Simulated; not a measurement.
# Run report: ZrO2, band-structure calculation (part 1 of 2)

- system: ZrO2 (P4₂/nmc, 6 atoms in the cell)
- method: DFT, r2SCAN with spin-orbit coupling, plane waves, PAW

The structure derives from a Materials Project entry. The geometry comes from this level: r2SCAN (a point of a series of strains). It belongs to a series of runs on one base structure; here: uniaxial_z strain -3.0%. Figures and captions count atoms from 1; the log counts them from 0 in places.

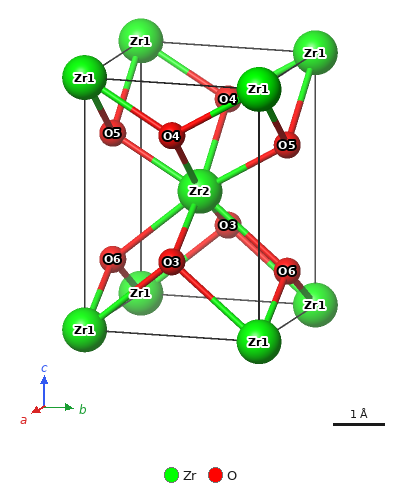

*The structure as given in the input (ball-and-stick view of the cell of the calculation, seen slightly off an axis; atoms are numbered from 1 in the order of the input). An atom can appear more than once, as a periodic image.*

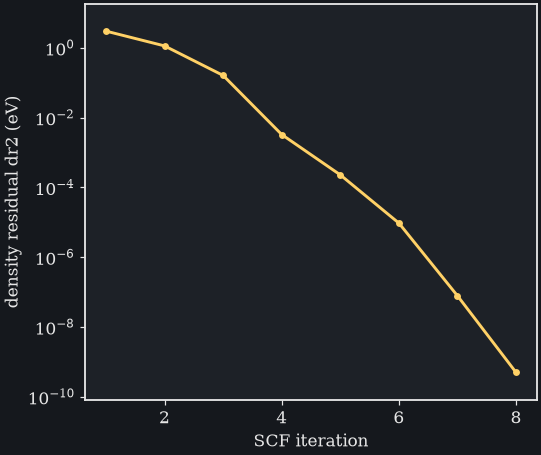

*Convergence of the self-consistent field: density residual dr2 against the SCF iteration.*

The residual falls at every step.

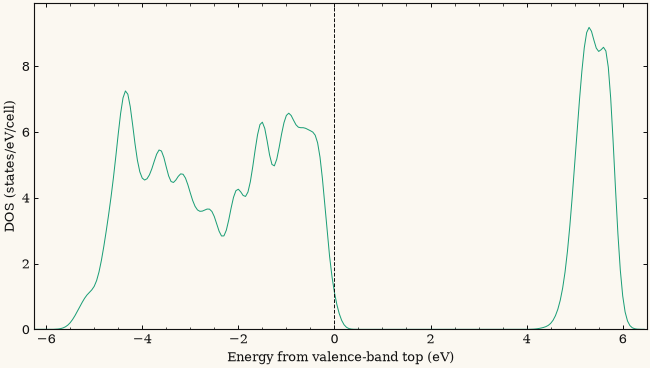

*Density of states (the curve is built from the levels of the k mesh with Gaussians 0.3 eV wide, which also blur the band edges), with energies from the valence-band top.*

There is a gap of 4.35 eV on the k-point mesh. Small ripples come from the finite k-point mesh.

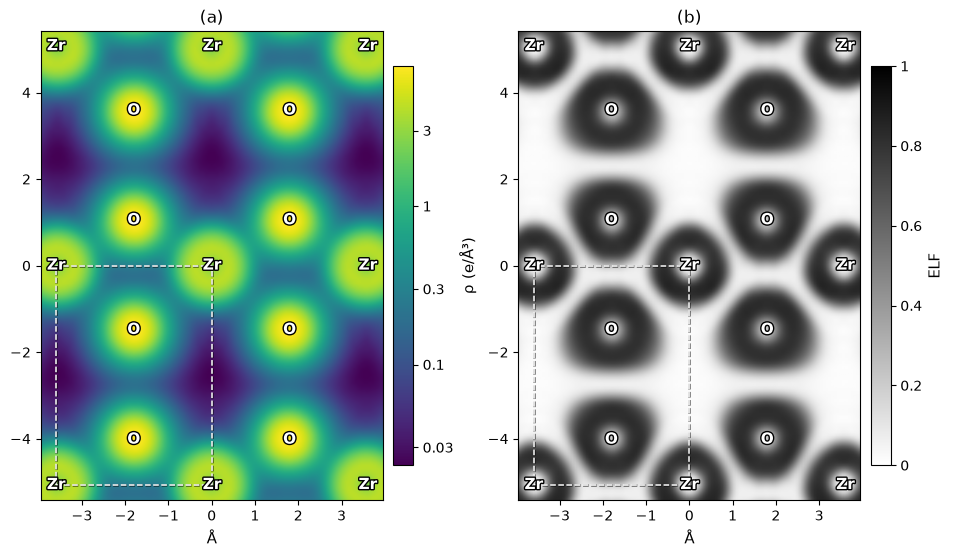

*(a) valence pseudo-density; (b) electron localisation function on the (010) plane of the conventional cell.*

The section cuts through Zr and O sites. Zr–O (2.08 Å): ρ at the midpoint is about 0.7 e/Å³; the ELF peaks at about 0.85 in the valence shell of O, 0.6 Å from its nucleus, and drops to about 0.20 between the two atoms. Zr–O (2.33 Å): ρ at the midpoint is about 0.37 e/Å³; the ELF peaks at about 0.85 in the valence shell of O, 0.6 Å from its nucleus, and drops to about 0.10 between the two atoms. Away from the nuclei the density in this plane falls to 0.02 e/Å³ at its lowest. The strong features right at Zr lie inside the PAW spheres (semicore, d or f shells) and say nothing about bonding. In a PAW calculation such maps are meaningful between the atoms, not at the nuclei.

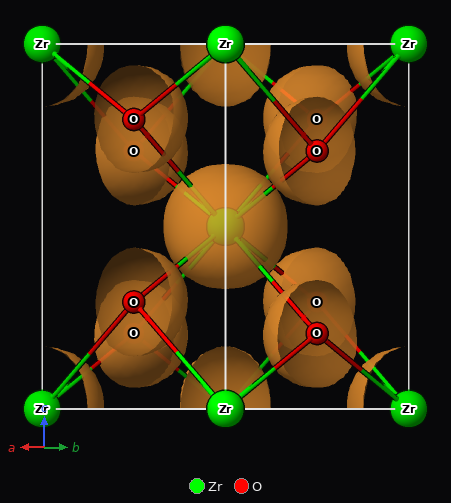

*Isosurface of the valence electron density at 1 e/Å³ (orange), seen along [110]. Sticks mark near contacts. The outline is the cell set on symmetry axes.*

At this value the density breaks into separate islands; it holds about 70 % of the electrons treated as valence (semicore included). It is pinched off along the Zr–O (2.08 Å) and Zr–O (2.33 Å) contacts. On the grid the lowest density along these lines, outside the cores, is 0.69 e/Å³ (Zr–O, 2.08 Å) and 0.36 e/Å³ (Zr–O, 2.33 Å).

These pictures come from the run below.

**Input file**
```yaml
crystal:
  lattice:
    - [3.6010285391, 0.0, 0.0]
    - [0.0, 3.6010285391, 0.0]
    - [0.0, 0.0, 5.07034502]
  atoms:
    - { symbol: Zr, position: [0.0, 0.0, 0.0] }
    - { symbol: Zr, position: [0.5, 0.5, 0.5] }
    - { symbol: O, position: [0.0, 0.5, 0.2931500525] }
    - { symbol: O, position: [0.0, 0.5, 0.7931500525] }
    - { symbol: O, position: [0.5, 0.0, 0.7068499475] }
    - { symbol: O, position: [0.5, 0.0, 0.2068499475] }
kpoints:
  mp_grid: { grid: [8, 8, 6] }
  band_path:
    path:
      - [0.0, 0.0, 0.0]
      - [0.0, 0.5, 0.0]
      - [0.5, 0.5, 0.0]
      - [0.0, 0.0, 0.5]
      - [0.0, 0.5, 0.5]
      - [0.5, 0.5, 0.5]
      - [0.197917, 0.197917, 0.0]
    npoints: 1
hamiltonian:
  xc: r2scan
scf:
  occupations: { method: fixed }
  n_extra_bands: 10
magnetization:
  noncollinear: true
  spin_orbit: true
output:
  forces: true
  stress: true
  eigenvalues: true
  write_density: true
  write_potential: true
  elf: true
  volumetric_format: npy
```

**Output**
```
scf.n_extra_bands = 10 over 48 filled bands (N_el = 48.0): the run solves 58 bands
Engine: dft, x86_64-unknown-linux-gnu
Pseudopotentials: kind: paw_fr
Pseudopotential: Zr, paw_fr, valence charge 12, recommended cutoff 500 eV (meta_gga), Zr.paw#standard-fr
Pseudopotential: O, paw_fr, valence charge 6, recommended cutoff 500 eV (meta_gga), O.paw#standard-fr
Functional definition: r2SCAN
  parameter k0 = 0.174
  parameter k1 = 0.065
  parameter a1 = 4.9479
  exchange = r2scan_x(k0 = k0, k1 = k1, a1 = a1)
  correlation = r2scan_c
non-collinear run that drives no moment, with spin-orbit: no starting moment large enough to seed its density (crystal.atoms[].spin), no starting occupations that ask for one, no magnetisation constraint and no magnetic field, so the semilocal B_xc is pinned to zero
Crystal: 6 atoms, lattice volume = 65.749 Å³
Basis set: ecut = 500 eV, 1691 PW (Γ), exchange–correlation on 108×108×160 points (64 copies of the dense FFT grid, shifted against one another)
Bands: 58, of which v1, the nominal top of the filled ones, is band 48 counted from 1 (47 counted from 0)
Symmetry: 16 space group operations + 16 with time reversal
Magnetic group: BNS 137.508 (UNI 1168), of the structure as read, at distance tolerance 4.0e-5 Å
k-points: 60 of 384
Projection manifold: j_resolved (fully-relativistic pseudo-atomic orbitals)
Non-local potential: Zr, projectors of the file, l = 0: 3, l = 1: 4, l = 2: 4, l = 3: 4
Non-local potential: O, projectors of the file, l = 0: 2, l = 1: 4, l = 2: 2
PAW form: soft (Blöchl's): semilocal exchange-correlation on the pseudo side does not see the compensation charge
PAW frozen core: Zr, regenerated for the run's functional (the file was generated under x = pbe(κ = 0.804, μ = 0.2195149727645171), c = pbe(β = 0.06672455060314922))
PAW frozen core: O, regenerated for the run's functional (the file was generated under x = pbe(κ = 0.804, μ = 0.2195149727645171), c = pbe(β = 0.06672455060314922))
PAW one-centre angular grid: Zr, 590 points (default); XC on 224 Gauss nodes
PAW one-centre angular grid: O, 302 points (default); XC on 160 Gauss nodes
Initial density: superposition of atomic densities (chi_scale 0.1, normalization cell, long waves kept (reshape's long-wave potential 0.00 eV rms))
Initial wavefunctions: pseudopotential atomic-orbital guess
Functional: x = r2scan, c = r2scan; τ floored in thin density (d = 2e-4 eV/Å³)
```

Timing: the run behind this (6 atoms in its input) took 31 s (wall time) on one NVIDIA H100 GPU, with 2 threads of AMD EPYC 7R13 (Zen 3). The host was shared with other jobs. The program was a development build.
